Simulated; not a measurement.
Single-point calculation of SnO$_{2}$ (part 1 of 2)

SnO$_{2}$ (Imma, 48 atoms in the cell), computed with DFT PBE, scalar-relativistic, plane waves, PAW, no spin polarisation.

The structure derives from a Materials Project entry.

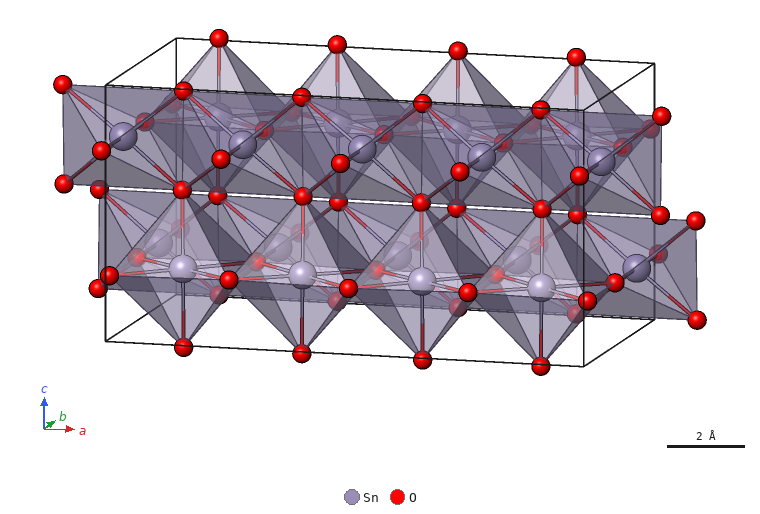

The structure (polyhedral view of the cell of the calculation, seen slightly off an axis; polyhedra are completed across the faces of the cell).

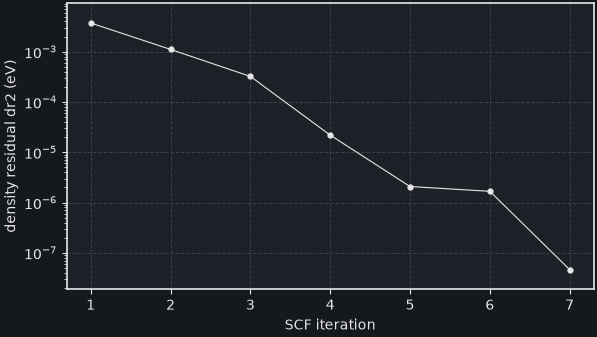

Convergence of the self-consistent field: density residual dr2 against the SCF iteration. The residual falls at every step.

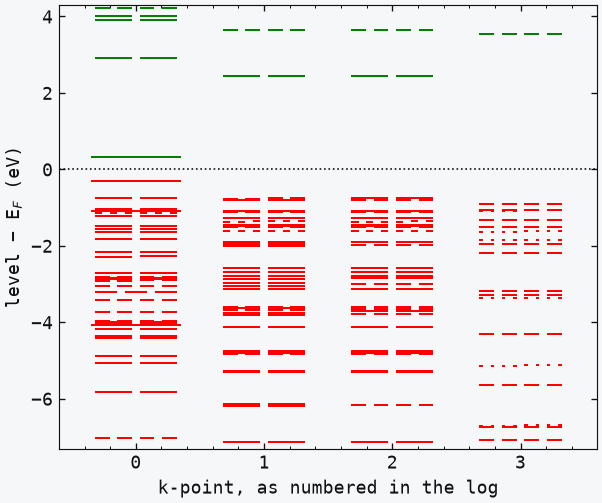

Kohn–Sham levels near the Fermi level (dotted) at the few k-points that the log prints; levels within 0.02 eV of each other stand side by side. Among these points the highest filled and lowest empty levels are 0.62 eV apart, which is the gap on the mesh.

These pictures come from the run below.

Input:
```yaml
crystal:
  lattice:
    - [12.995588, 0.0, 0.0]
    - [0.0, 6.82894, 0.0]
    - [0.0, 0.0, 6.828042]
  atoms:
    - { symbol: Sn, position: [0.0, 0.75, 0.246401] }
    - { symbol: Sn, position: [0.25, 0.25, 0.746401] }
    - { symbol: Sn, position: [0.5, 0.75, 0.246401] }
    - { symbol: Sn, position: [0.75, 0.25, 0.746401] }
    - { symbol: Sn, position: [0.0, 0.25, 0.753599] }
    - { symbol: Sn, position: [0.25, 0.75, 0.253599] }
    - { symbol: Sn, position: [0.5, 0.25, 0.753599] }
    - { symbol: Sn, position: [0.75, 0.75, 0.253599] }
    - { symbol: Sn, position: [0.125, 0.25, 0.25] }
    - { symbol: Sn, position: [0.625, 0.25, 0.25] }
    - { symbol: Sn, position: [0.375, 0.75, 0.75] }
    - { symbol: Sn, position: [0.875, 0.75, 0.75] }
    - { symbol: Sn, position: [0.375, 0.25, 0.25] }
    - { symbol: Sn, position: [0.875, 0.25, 0.25] }
    - { symbol: Sn, position: [0.125, 0.75, 0.75] }
    - { symbol: Sn, position: [0.625, 0.75, 0.75] }
    - { symbol: O, position: [0.126361, 0.25, 0.943504] }
    - { symbol: O, position: [0.376361, 0.75, 0.443504] }
    - { symbol: O, position: [0.626361, 0.25, 0.943504] }
    - { symbol: O, position: [0.876361, 0.75, 0.443504] }
    - { symbol: O, position: [0.25, 0.443505, 0.25406] }
    - { symbol: O, position: [0.75, 0.443505, 0.25406] }
    - { symbol: O, position: [0.0, 0.943505, 0.75406] }
    - { symbol: O, position: [0.5, 0.943505, 0.75406] }
    - { symbol: O, position: [0.123639, 0.75, 0.443504] }
    - { symbol: O, position: [0.373639, 0.25, 0.943504] }
    - { symbol: O, position: [0.623639, 0.75, 0.443504] }
    - { symbol: O, position: [0.873639, 0.25, 0.943504] }
    - { symbol: O, position: [0.25, 0.056495, 0.25406] }
    - { symbol: O, position: [0.75, 0.056495, 0.25406] }
    - { symbol: O, position: [0.0, 0.556495, 0.75406] }
    - { symbol: O, position: [0.5, 0.556495, 0.75406] }
    - { symbol: O, position: [0.0, 0.443505, 0.24594] }
    - { symbol: O, position: [0.5, 0.443505, 0.24594] }
    - { symbol: O, position: [0.25, 0.943505, 0.74594] }
    - { symbol: O, position: [0.75, 0.943505, 0.74594] }
    - { symbol: O, position: [0.0, 0.056495, 0.24594] }
    - { symbol: O, position: [0.5, 0.056495, 0.24594] }
    - { symbol: O, position: [0.25, 0.556495, 0.74594] }
    - { symbol: O, position: [0.75, 0.556495, 0.74594] }
    - { symbol: O, position: [0.126361, 0.75, 0.056496] }
    - { symbol: O, position: [0.376361, 0.25, 0.556496] }
    - { symbol: O, position: [0.626361, 0.75, 0.056496] }
    - { symbol: O, position: [0.876361, 0.25, 0.556496] }
    - { symbol: O, position: [0.123639, 0.25, 0.556496] }
    - { symbol: O, position: [0.373639, 0.75, 0.056496] }
    - { symbol: O, position: [0.623639, 0.25, 0.556496] }
    - { symbol: O, position: [0.873639, 0.75, 0.056496] }
basis:
  ecutwfc: 420
  fft_grid_basis: typed
kpoints:
  mp_grid: { grid: [1, 2, 2] }
hamiltonian:
  xc: pbe
  pseudopotentials: { kind: paw }
scf:
  occupations: { method: gaussian, width: 0.05 }
output:
  forces: true
  stress: false
  eigenvalues: true
  bader: false
  write_density: true
  volumetric_format: npy
```

Launch command:
```bash
dft run input.yaml --threads 4 --pin off --max-ram 10240MiB --backend cpu --events-out ev --progress --plain --runs-dir out
```

Output:
```
Engine: dft, aarch64-unknown-linux-gnu
Pseudopotentials: kind: paw
Pseudopotential: Sn, paw, valence charge 14, recommended cutoff 420 eV (normal), Sn.paw
Pseudopotential: O, paw, valence charge 6, recommended cutoff 420 eV (normal), O.paw
Functional definition: PBE
  parameter kappa = 0.804
  parameter beta = 0.06672455060314922
  exchange = pbe_x(kappa = kappa, mu = beta*pi^2/3)
  correlation = pbe_c(beta = beta)
Crystal: 48 atoms, lattice volume = 605.962 Å³
Basis set: ecut = 420 eV, 11855 PW (Γ), exchange–correlation on 180×96×96 points (8 copies of the dense FFT grid, shifted against one another)
Bands: 256, of which v1, the nominal top of the filled ones, is band 208 counted from 1 (207 counted from 0)
Symmetry: 32 space group operations
Space group: Imma (ITA 74), of the structure as read, at distance tolerance 8.5e-5 Å
k-points: 4
Non-local potential: Sn, projectors of the file, l = 0: 2, l = 1: 2, l = 2: 2, l = 3: 2
Non-local potential: O, projectors of the file, l = 0: 2, l = 1: 2, l = 2: 1
PAW form: soft (Blöchl's): semilocal exchange-correlation on the pseudo side does not see the compensation charge
PAW one-centre angular grid: Sn, 590 points (default); XC on 64 Gauss nodes
PAW one-centre angular grid: O, 110 points (default); XC on 64 Gauss nodes
Initial density: superposition of atomic densities (neutral atoms: chi_scale 0, normalization atom), corrected by the library's trained network
Initial wavefunctions: pseudopotential atomic-orbital guess
Functional: x = pbe(κ = 0.804, μ = 0.2195149727645171), c = pbe(β = 0.06672455060314922)
SCF iter   1: F=—  HF=-114543.588427 eV  |F-HF|=—  |Δ(HF+E_count)|=         —  Δρ=1.32e-3  dr2=3.72e-3  ethr=1.77e-3  ⟨swp⟩=5.0  Hψ=3982  notcnv=0  defer=74
preconditioner: auto → Resta (q_TF=auto, 2.563 Å⁻¹)  ε∞=3.6  [insulator: Δε(μ)=0.629 eV  Ē_g=19.223 eV  σ=0.050 eV  W_gap=1.00  n_scr=166 (ndim 8)  ℏωp=30.8 eV  f_vac=0.036  D(μ)=0.00/eV (n_scr^D=0)  ε∞_Penn≈3.6]
SCF iter   2: F=—  HF=-114543.598288 eV  |F-HF|=—  |Δ(HF+E_count)|=   9.86e-3  Δρ=6.82e-4  dr2=1.11e-3  ethr=8.94e-7  ⟨swp⟩=2.8  Hψ=2245  notcnv=0  defer=147
SCF iter   3: F=—  HF=-114543.600429 eV  |F-HF|=—  |Δ(HF+E_count)|=   2.14e-3  Δρ=2.87e-4  dr2=3.22e-4  ethr=2.67e-7  ⟨swp⟩=2.0  Hψ=1338  notcnv=0  defer=87
automatic band count: iteration 3 solves 241 bands in place of 256: the levels show a gap, and the empty bands left out lie too high to hold charge; the band table lists the bands solved (type scf.n_extra_bands for more)
SCF iter   4: F=—  HF=-114543.600657 eV  |F-HF|=—  |Δ(HF+E_count)|=   2.28e-4  Δρ=5.81e-5  dr2=2.19e-5  ethr=7.73e-8  ⟨swp⟩=2.0  Hψ=1239  notcnv=0  defer=87
SCF iter   5: F=—  HF=-114543.599236 eV  |F-HF|=—  |Δ(HF+E_count)|=   1.42e-3  Δρ=2.26e-5  dr2=2.08e-6  ethr=5.26e-9  ⟨swp⟩=2.0  Hψ=1687  notcnv=0  defer=87
SCF iter   6: F=—  HF=-114543.599237 eV  |F-HF|=—  |Δ(HF+E_count)|=   1.21e-6  Δρ=1.82e-5  dr2=1.67e-6  ethr=4.99e-10  ⟨swp⟩=2.0  Hψ=1367  notcnv=0  defer=87
SCF iter   7: F=-114543.599237 eV  HF=-114543.599237 eV  |F-HF|=9.02e-10  |Δ(HF+E_count)|=   2.36e-7  Δρ=3.00e-6  dr2=4.63e-8  ethr=2.40e-11  ⟨swp⟩=9.5  Hψ=4528  notcnv=0
SCF 1 converged in 7 iterations: F = -114543.599237 eV  dr2 = 4.63e-8
  greatest PAW one-centre occupation: 0.996 electrons in one spin orbital (limit 2), on the Sn atom at site 15 (counted from 0), in its partial waves of l = 2
SCF converged after 7 iterations
Free energy (F): -114543.599237 eV
Harris-Foulkes:  -114543.599237 eV  (|F-HF|=9.02e-10)
Internal energy: -114543.599237 eV  (E = F + TS)
E sigma→0 (E₀):  -114543.599237 eV
Fermi energy:    9.004955 eV
--- Per-component energies (eV) ---
  E_band       = -1258.074757
  E_kinetic    = 8619.401057
  E_local      = -23741.268689  (includes V_loc(G=0)·N_el)
  E_nonlocal   = 1070.246580
  E_hartree    = 12198.990086
  E_xc         = -8424.400318
  E_vxc        = -4491.198090  (∫ρ·V_xc dr)
  E_paw        = -71426.193689  (= ΣΔE_a)
  E_vpaw       = -7113.323392  (= ΣTr[D̂ρ^β])
  E_aug_tail   = 0.078732  (compensation charges beyond the density's cutoff)
  E_ewald      = -32840.452995
  E_smearing   = -0.000000  (= −TS)
  E_closure    = -0.000000  (closes the sum)
  Σ components = -114543.599237   (vs F -114543.599237, Δ=0.00e0)
--- Forces (eV/Å), atoms counted from 1 ---
  atom   1  Sn     0.00000000    -0.00000000     0.05941357
  atom   2  Sn     0.00000000    -0.00000000     0.05941357
  atom   3  Sn     0.00000000     0.00000000     0.05941357
  atom   4  Sn    -0.00000000     0.00000000     0.05941357
  atom   5  Sn     0.00000000    -0.00000000    -0.05941357
  atom   6  Sn     0.00000000    -0.00000000    -0.05941357
  atom   7  Sn     0.00000000     0.00000000    -0.05941357
  atom   8  Sn     0.00000000    -0.00000000    -0.05941357
  atom   9  Sn     0.00000000    -0.00000000     0.00000000
  atom  10  Sn     0.00000000    -0.00000000     0.00000000
  atom  11  Sn     0.00000000    -0.00000000    -0.00000000
  atom  12  Sn     0.00000000     0.00000000    -0.00000000
  atom  13  Sn     0.00000000     0.00000000    -0.00000000
  atom  14  Sn     0.00000000     0.00000000    -0.00000000
  atom  15  Sn     0.00000000    -0.00000000     0.00000000
  atom  16  Sn    -0.00000000     0.00000000    -0.00000000
  atom  17  O     -0.03361626    -0.00000000    -0.02635132
  atom  18  O     -0.03361626    -0.00000000    -0.02635132
  atom  19  O     -0.03361626     0.00000000    -0.02635132
  atom  20  O     -0.03361626     0.00000000    -0.02635132
  atom  21  O      0.00000000    -0.02700137    -0.03159804
  atom  22  O      0.00000000    -0.02700137    -0.03159804
  atom  23  O      0.00000000    -0.02700137    -0.03159804
  atom  24  O      0.00000000    -0.02700137    -0.03159804
  atom  25  O      0.03361626    -0.00000000    -0.02635132
  atom  26  O      0.03361626     0.00000000    -0.02635132
  atom  27  O      0.03361626     0.00000000    -0.02635132
  atom  28  O      0.03361626     0.00000000    -0.02635132
  atom  29  O     -0.00000000     0.02700137    -0.03159804
  atom  30  O     -0.00000000     0.02700137    -0.03159804
  atom  31  O     -0.00000000     0.02700137    -0.03159804
  atom  32  O      0.00000000     0.02700137    -0.03159804
  atom  33  O      0.00000000    -0.02700137     0.03159804
  atom  34  O     -0.00000000    -0.02700137     0.03159804
  atom  35  O      0.00000000    -0.02700137     0.03159804
  atom  36  O      0.00000000    -0.02700137     0.03159804
  atom  37  O     -0.00000000     0.02700137     0.03159804
  atom  38  O      0.00000000     0.02700137     0.03159804
  atom  39  O     -0.00000000     0.02700137     0.03159804
  atom  40  O     -0.00000000     0.02700137     0.03159804
  atom  41  O     -0.03361626    -0.00000000     0.02635132
  atom  42  O     -0.03361626    -0.00000000     0.02635132
  atom  43  O     -0.03361626    -0.00000000     0.02635132
  atom  44  O     -0.03361626     0.00000000     0.02635132
  atom  45  O      0.03361626    -0.00000000     0.02635132
  atom  46  O      0.03361626    -0.00000000     0.02635132
  atom  47  O      0.03361626     0.00000000     0.02635132
  atom  48  O      0.03361626    -0.00000000     0.02635132
  max |Σ_I F_I| component: 9.37e-17 eV/Å
--- Band table (eV) ---
```

The run behind this (48 atoms in its input) took 23 s of wall time on 4 threads of Arm Neoverse N1, with a peak memory of 2.8 GiB. The host was shared, so the time is rough. The program was a development build.
